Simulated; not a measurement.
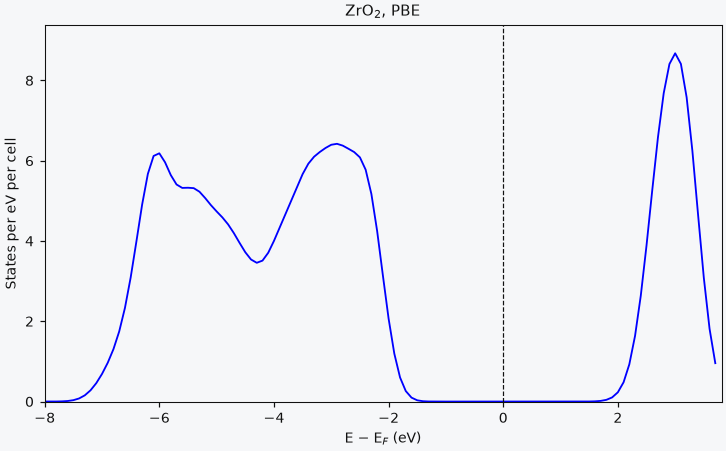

Density of states. Energies are counted from the Fermi level. The DOS curve is built from the levels of the k mesh with Gaussians 0.55 eV wide, which also blur the band edges; ripples of that width can come from the mesh.

Structure: ZrO2, space group P4_2/nmc, 6 atoms in the cell, relaxed with r2SCAN; a = 3.601 Å, c = 5.227 Å (tetragonal axes).

PBE, built-in PAW set, no spin polarisation, no spin-orbit coupling, 8×8×6 k mesh, 420 eV cutoff, Fermi-Dirac smearing of 0.02 eV.

> Metal or insulator, going by the density of states?

There is a gap; over the k points computed it is 4.06 eV (indirect; the smallest direct gap on the k mesh is 4.16 eV).

LDA, GGA and most meta-GGA functionals understate gaps. The cell is at 4 GPa in this functional. The usual form of ZrO2 is monoclinic.

The PBE band structure behind this (6 atoms in its input) took 2.9 s on 4 threads of Arm Neoverse V2, with a peak memory of 0.41 GiB. The host was shared, so the time is rough. The program was a development build.
